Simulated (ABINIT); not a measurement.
## Optical-spectrum calculation, with input and output: PtSe2 (part 2 of 2)

PtSe2 (3 atoms in the cell); Kohn-Sham DFT of a periodic cell, PBE, PseudoDojo NC SR PBE v0.4.1 standard, no spin polarisation (ABINIT 10.8.3); cutoff 1170.09 eV, 8×8×6 k-mesh, fermi-dirac of 0.05 eV. The structure derives from an entry of the Crystallography Open Database.

Geometry of the input (Å; fractional positions):
```
3.7240  0.0000  0.0000
-1.8620  3.2251  0.0000
0.0000  0.0000  5.0620
Pt 0.0000  0.0000  0.0000
Se 0.6667  0.3333  0.7500
Se 0.3333  0.6667  0.2500
```

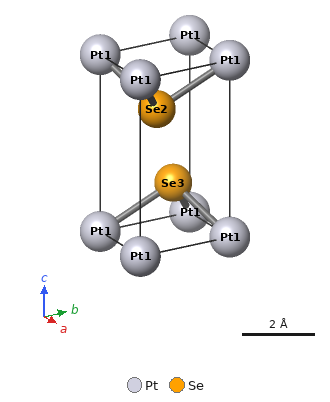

**Figure 1.** The structure as given in the input (ball-and-stick view of the cell of the calculation, seen slightly off an axis; atoms are numbered from 1 in the order of the input). An atom can appear more than once, as a periodic image.

**What the program printed, continued**
```
--- !ResultsGS
iteration_state: {dtset: 1, }
comment   : Summary of ground state results
lattice_vectors:
- [  7.0373401,   0.0000000,   0.0000000, ]
- [ -3.5186700,   6.0945153,   0.0000000, ]
- [  0.0000000,   0.0000000,   9.5657936, ]
lattice_lengths: [   7.03734,    7.03734,    9.56579, ]
lattice_angles: [ 90.000,  90.000, 120.000, ] # degrees, (23, 13, 12)
lattice_volume:   4.1026902E+02
convergence: {deltae: -3.809E-12, res2:  5.969E-13, residm:  4.629E-04, diffor: null, }
etotal    :  -3.73104073E+02
entropy   :   0.00000000E+00
fermie    :   3.00454860E-01
cartesian_stress_tensor: # hartree/bohr^3
- [ -2.70159781E-04,   0.00000000E+00,   0.00000000E+00, ]
- [  0.00000000E+00,  -2.70159782E-04,   0.00000000E+00, ]
- [  0.00000000E+00,   0.00000000E+00,  -1.97262302E-04, ]
pressure_GPa:   7.2335E+00
xred      :
- [  0.0000E+00,   0.0000E+00,   0.0000E+00, Pt]
- [  6.6667E-01,   3.3333E-01,   7.5000E-01, Se]
- [  3.3333E-01,   6.6667E-01,   2.5000E-01, Se]
cartesian_forces: # hartree/bohr
- [ -2.04065376E-28,   2.70979560E-27,  -0.00000000E+00, ]
- [  4.08130752E-28,  -1.17817200E-27,  -1.08590724E-02, ]
- [ -2.04065376E-28,  -1.53162360E-27,   1.08590724E-02, ]
force_length_stats: {min:   2.71746846E-27, max:   1.08590724E-02, mean:   7.23938160E-03, }
...

 Integrated electronic density in atomic spheres:
 ------------------------------------------------
 Atom  Sphere_radius  Integrated_density
    1        2.00000         14.49742835
    2        2.00000         13.21159405
    3        2.00000         13.21159405
================================================================================

 ----iterations are completed or convergence reached----

 Mean square residual over all n,k,spin=   88.975E-08; max=  46.291E-05
 reduced coordinates (array xred) for    3 atoms
       0.000000000000      0.000000000000      0.000000000000
       0.666666666667      0.333333333333      0.750000000000
       0.333333333333      0.666666666667      0.250000000000
 rms dE/dt=  4.8967E-02; max dE/dt=  1.0388E-01; dE/dt below (all hartree)
    1       0.000000000000      0.000000000000      0.000000000000
    2      -0.000000000000      0.000000000000      0.103875645741
    3       0.000000000000      0.000000000000     -0.103875645741

 cartesian coordinates (angstrom) at end:
    1      0.00000000000000     0.00000000000000     0.00000000000000
    2      1.86200000000000     1.07502620125040     3.79650000000000
    3      0.00000000000000     2.15005240250080     1.26550000000000

 cartesian forces (hartree/bohr) at end:
    1     -0.00000000000000     0.00000000000000    -0.00000000000000
    2      0.00000000000000    -0.00000000000000    -0.01085907239362
    3     -0.00000000000000    -0.00000000000000     0.01085907239362
 frms,max,avg= 5.1190158E-03 1.0859072E-02   0.000E+00  0.000E+00  0.000E+00 h/b

 cartesian forces (eV/Angstrom) at end:
    1     -0.00000000000000     0.00000000000000    -0.00000000000000
    2      0.00000000000000    -0.00000000000000    -0.55839595373387
    3     -0.00000000000000    -0.00000000000000     0.55839595373387
 frms,max,avg= 2.6323038E-01 5.5839595E-01   0.000E+00  0.000E+00  0.000E+00 e/A
 length scales=  7.037340092881  7.037340092881  9.565793649345 bohr
              =  3.724000000000  3.724000000000  5.062000000000 angstroms
 Fermi (or HOMO) energy (hartree) =   0.30045   Average Vxc (hartree)=  -0.42160
 Eigenvalues (hartree) for nkpt=  45  k points:
 kpt#   1, nband= 30, wtk=  0.00521, kpt=  0.0000  0.0000  0.0833 (reduced coord)
  -3.36427   -1.68018   -1.68018   -1.67695   -1.48808   -1.48808   -1.48800   -1.48800
  -1.48718   -1.48718   -1.48700   -1.48700   -1.48678   -1.48677   -0.27817   -0.17787
   0.03778    0.06040    0.06040    0.15085    0.15085    0.20356    0.25784    0.25784
   0.30686    0.35430    0.35430    0.43330    0.45992    0.56618
      occupation numbers for kpt#   1
   2.00000    2.00000    2.00000    2.00000    2.00000    2.00000    2.00000    2.00000
   2.00000    2.00000    2.00000    2.00000    2.00000    2.00000    2.00000    2.00000
   2.00000    2.00000    2.00000    2.00000    2.00000    2.00000    2.00000    2.00000
   0.05956    0.00000    0.00000    0.00000    0.00000    0.00000
 prteigrs : prtvol=0 or 1, do not print more k-points.

--- !EnergyTerms
iteration_state     : {dtset: 1, }
comment             : Components of total free energy in Hartree
kinetic             :  1.94225177559981E+02
hartree             :  9.86397011824318E+01
xc                  : -7.22340277620902E+01
Ewald energy        : -2.18950086029489E+02
psp_core            :  1.04329974013374E+01
local_psp           : -2.86938146435576E+02
non_local_psp       : -9.82794954967295E+01
internal            : -3.73103879580134E+02
'-kT*entropy'       : -1.93786240375482E-04
total_energy        : -3.73104073366375E+02
total_energy_eV     : -1.01526790503213E+04
band_energy         : -4.48127070432784E+01
...

 Cartesian components of stress tensor (hartree/bohr^3)
  sigma(1 1)= -2.70159781E-04  sigma(3 2)=  0.00000000E+00
  sigma(2 2)= -2.70159782E-04  sigma(3 1)=  0.00000000E+00
  sigma(3 3)= -1.97262302E-04  sigma(2 1)=  0.00000000E+00

-Cartesian components of stress tensor (GPa)         [Pressure=  7.2335E+00 GPa]
- sigma(1 1)= -7.94837518E+00  sigma(3 2)=  0.00000000E+00
- sigma(2 2)= -7.94837521E+00  sigma(3 1)=  0.00000000E+00
- sigma(3 3)= -5.80365729E+00  sigma(2 1)=  0.00000000E+00

================================================================================
== DATASET  2 ==================================================================

--- !DatasetInfo
iteration_state: {dtset: 2, }
dimensions: {natom: 3, nkpt: 45, mband: 35, nsppol: 1, nspinor: 1, nspden: 1, mpw: 5548, }
cutoff_energies: {ecut:  43.0, pawecutdg:  -1.0, }
electrons: {nelect:   5.00000000E+01, charge:   0.00000000E+00, occopt:   3.00000000E+00, tsmear:   1.83746611E-03, }
meta: {optdriver: 0, ionmov: 0, optcell: 0, iscf: -3, paral_kgb: 0, }
...

 mkfilename : getden/=0, take file _DEN from output of DATASET   1.

 Exchange-correlation functional for the present dataset will be:
  GGA: Perdew-Burke-Ernzerhof functional - ixc=11
  J.P.Perdew, K.Burke, M.Ernzerhof, PRL 77, 3865 (1996)

 Real(R)+Recip(G) space primitive vectors, cartesian coordinates (Bohr,Bohr^-1):
 R(1)=  7.0373401  0.0000000  0.0000000  G(1)=  0.1420991  0.0820410  0.0000000
 R(2)= -3.5186700  6.0945153  0.0000000  G(2)=  0.0000000  0.1640820  0.0000000
 R(3)=  0.0000000  0.0000000  9.5657936  G(3)=  0.0000000  0.0000000  0.1045392
 Unit cell volume ucvol=  4.1026902E+02 bohr^3
 Angles (23,13,12)=  9.00000000E+01  9.00000000E+01  1.20000000E+02 degrees

 getcut: wavevector=  0.0000  0.0000  0.0000  ngfft=  45  45  60
         ecut(hartree)=     43.000   => boxcut(ratio)=   2.11809
--------------------------------------------------------------------------------

================================================================================

--- !BeginCycle
iteration_state: {dtset: 2, }
solver: {iscf: -3, nstep: 120, nline: 4, wfoptalg: 0, }
tolerances: {tolwfr: 1.00E-12, }
...

     iter   Etot(hartree)      deltaE(h)  residm     vres2
 Non-SCF case, kpt    1 (  0.00000  0.00000  0.08333), residuals and eigenvalues=
  7.76E-13  4.19E-13  4.59E-13  5.02E-13  3.50E-13  1.98E-13  2.98E-13  2.72E-13
  6.22E-13  7.47E-13  5.88E-13  4.36E-13  4.83E-13  4.80E-13  4.86E-13  3.30E-13
  4.56E-13  9.21E-13  6.74E-13  4.53E-13  7.64E-13  4.48E-13  6.76E-13  3.00E-13
  3.85E-13  7.00E-13  6.39E-13  5.29E-13  7.18E-13  6.09E-13  5.66E-13  5.56E-06
  8.98E-05  6.93E-05  2.47E-05
 -3.3643E+00 -1.6802E+00 -1.6802E+00 -1.6769E+00 -1.4881E+00 -1.4881E+00
 -1.4880E+00 -1.4880E+00 -1.4872E+00 -1.4872E+00 -1.4870E+00 -1.4870E+00
 -1.4868E+00 -1.4868E+00 -2.7817E-01 -1.7787E-01  3.7785E-02  6.0403E-02
  6.0403E-02  1.5085E-01  1.5085E-01  2.0356E-01  2.5784E-01  2.5784E-01
  3.0686E-01  3.5430E-01  3.5430E-01  4.3330E-01  4.5992E-01  5.6618E-01
  5.6618E-01  7.3154E-01  7.3174E-01  7.3595E-01  7.3671E-01
 prteigrs : prtvol=0 or 1, do not print more k-points.

--- !ResultsGS
iteration_state: {dtset: 2, }
comment   : Summary of ground state results
lattice_vectors:
- [  7.0373401,   0.0000000,   0.0000000, ]
- [ -3.5186700,   6.0945153,   0.0000000, ]
- [  0.0000000,   0.0000000,   9.5657936, ]
lattice_lengths: [   7.03734,    7.03734,    9.56579, ]
lattice_angles: [ 90.000,  90.000, 120.000, ] # degrees, (23, 13, 12)
lattice_volume:   4.1026902E+02
convergence: {deltae:  0.000E+00, res2:  0.000E+00, residm:  9.991E-13, diffor:  0.000E+00, }
etotal    :  -3.73104073E+02
entropy   :   0.00000000E+00
fermie    :   3.00454862E-01
cartesian_stress_tensor: null
pressure_GPa: null
xred      :
- [  0.0000E+00,   0.0000E+00,   0.0000E+00, Pt]
- [  6.6667E-01,   3.3333E-01,   7.5000E-01, Se]
- [  3.3333E-01,   6.6667E-01,   2.5000E-01, Se]
cartesian_forces: null
force_length_stats: {min: null, max: null, mean: null, }
...

 Integrated electronic density in atomic spheres:
 ------------------------------------------------
 Atom  Sphere_radius  Integrated_density
    1        2.00000         14.49742818
    2        2.00000         13.21159408
    3        2.00000         13.21159408
================================================================================

 ----iterations are completed or convergence reached----

 Mean square residual over all n,k,spin=   54.326E-14; max=  99.913E-14
 reduced coordinates (array xred) for    3 atoms
       0.000000000000      0.000000000000      0.000000000000
       0.666666666667      0.333333333333      0.750000000000
       0.333333333333      0.666666666667      0.250000000000

 cartesian coordinates (angstrom) at end:
    1      0.00000000000000     0.00000000000000     0.00000000000000
    2      1.86200000000000     1.07502620125040     3.79650000000000
    3      0.00000000000000     2.15005240250080     1.26550000000000
 length scales=  7.037340092881  7.037340092881  9.565793649345 bohr
              =  3.724000000000  3.724000000000  5.062000000000 angstroms
 Eigenvalues (hartree) for nkpt=  45  k points:
 kpt#   1, nband= 35, wtk=  0.00521, kpt=  0.0000  0.0000  0.0833 (reduced coord)
  -3.36427   -1.68018   -1.68018   -1.67695   -1.48808   -1.48808   -1.48800   -1.48800
  -1.48718   -1.48718   -1.48700   -1.48700   -1.48678   -1.48677   -0.27817   -0.17787
   0.03778    0.06040    0.06040    0.15085    0.15085    0.20356    0.25784    0.25784
   0.30686    0.35430    0.35430    0.43330    0.45992    0.56618    0.56618    0.73154
   0.73174    0.73595    0.73671
      occupation numbers for kpt#   1
   2.00000    2.00000    2.00000    2.00000    2.00000    2.00000    2.00000    2.00000
   2.00000    2.00000    2.00000    2.00000    2.00000    2.00000    2.00000    2.00000
   2.00000    2.00000    2.00000    2.00000    2.00000    2.00000    2.00000    2.00000
   0.05956    0.00000    0.00000    0.00000    0.00000    0.00000    0.00000    0.00000
   0.00000    0.00000    0.00000
 prteigrs : prtvol=0 or 1, do not print more k-points.

--- !EnergyTerms
iteration_state     : {dtset: 2, }
comment             : Components of total free energy in Hartree
kinetic             :  1.94225177122272E+02
hartree             :  9.86397011824319E+01
xc                  : -7.22340277620902E+01
Ewald energy        : -2.18950086029489E+02
psp_core            :  1.04329974013374E+01
local_psp           : -2.86938146435576E+02
non_local_psp       : -9.82794954341685E+01
internal            : -3.73103879955282E+02
'-kT*entropy'       : -1.93786233868523E-04
total_energy        : -3.73104073741516E+02
...

--- !EnergyTermsDC
iteration_state     : {dtset: 2, }
comment             : '"Double-counting" decomposition of free energy'
band_energy         : -4.48127069414854E+01
Ewald energy        : -2.18950086029489E+02
psp_core            :  1.04329974013374E+01
xc_dc               : -1.19774084010503E+02
internal            : -3.73103879580140E+02
'-kT*entropy'       : -1.93786233868523E-04
total_energy_dc     : -3.73104073366374E+02
...

================================================================================
== DATASET  3 ==================================================================

--- !DatasetInfo
iteration_state: {dtset: 3, }
dimensions: {natom: 3, nkpt: 45, mband: 31, nsppol: 1, nspinor: 1, nspden: 1, mpw: 5548, }
cutoff_energies: {ecut:  43.0, pawecutdg:  -1.0, }
electrons: {nelect:   5.00000000E+01, charge:   0.00000000E+00, occopt:   3.00000000E+00, tsmear:   1.83746611E-03, }
meta: {optdriver: 8, wfk_task: 7, }
...

 mkfilename : getwfk/=0, take file _WFK from output of DATASET   2.

 Exchange-correlation functional for the present dataset will be:
  GGA: Perdew-Burke-Ernzerhof functional - ixc=11
  J.P.Perdew, K.Burke, M.Ernzerhof, PRL 77, 3865 (1996)

--------------------------------------------------------------------------------

 Computation of velocity matrix elements (DDK)

 Parameters extracted from the Abinit header:
    ecut:     43.0
    nkpt:    384
    mband:   35
    nsppol:  1
    nspinor: 1
    useylm:  0
    inclvkb: 2
    bmin: 1, bmax: 35
    Computing diagonal and off-diagonal matrix elements
    Between band index bmin: 1, bmax: 35

== END DATASET(S) ==============================================================
================================================================================

 -outvars: echo values of variables after computation  --------
            acell      7.0373400929E+00  7.0373400929E+00  9.5657936493E+00 Bohr
           etotal1    -3.7310407337E+02
           etotal2    -3.7310407337E+02
           etotal3     0.0000000000E+00
            fcart1    -2.0406537604E-28  2.7097955950E-27 -0.0000000000E+00
                       4.0813075207E-28 -1.1781719978E-27 -1.0859072394E-02
                      -2.0406537604E-28 -1.5316235972E-27  1.0859072394E-02
            fcart3     0.0000000000E+00  0.0000000000E+00  0.0000000000E+00
                       0.0000000000E+00  0.0000000000E+00  0.0000000000E+00
                       0.0000000000E+00  0.0000000000E+00  0.0000000000E+00
            rprim      1.0000000000E+00  0.0000000000E+00  0.0000000000E+00
                      -5.0000000000E-01  8.6602540380E-01  0.0000000000E+00
                       0.0000000000E+00  0.0000000000E+00  1.0000000000E+00
           strten1    -2.7015978118E-04 -2.7015978208E-04 -1.9726230186E-04
                       0.0000000000E+00  0.0000000000E+00  0.0000000000E+00
           strten3     0.0000000000E+00  0.0000000000E+00  0.0000000000E+00
                       0.0000000000E+00  0.0000000000E+00  0.0000000000E+00
           xangst      0.0000000000E+00  0.0000000000E+00  0.0000000000E+00
                       1.8620000000E+00  1.0750262013E+00  3.7965000000E+00
                       3.7704482821E-17  2.1500524025E+00  1.2655000000E+00
             xred      0.0000000000E+00  0.0000000000E+00  0.0000000000E+00
                       6.6666666667E-01  3.3333333333E-01  7.5000000000E-01
                       3.3333333333E-01  6.6666666667E-01  2.5000000000E-01
 Calculation completed.
```

**Results in brief**

| quantity | value |
| --- | --- |
| outcome | converged |
| space group (tolerance 0.01 Å) | P-3m1 (164) |
| electrons treated | 50 |
| free energy | −10152.6791 eV |
| Fermi energy | 8.176 eV |
| pressure | 7.23 GPa |
| largest force (length of the vector) | 0.558 eV/Å |
| hardware | 4 threads of AMD EPYC (Zen 5), 32 GiB of memory available, shared host |

**Notes**

Further notes kept with the run: Slow version without MPI-IO support. Processors send data to master. Points of doubt noted for this run: no intraband term. Spin–orbit coupling is left out, which matters for Pt. The cell is under a pressure of 7.2 GPa at this level, so it is not at its equilibrium volume.
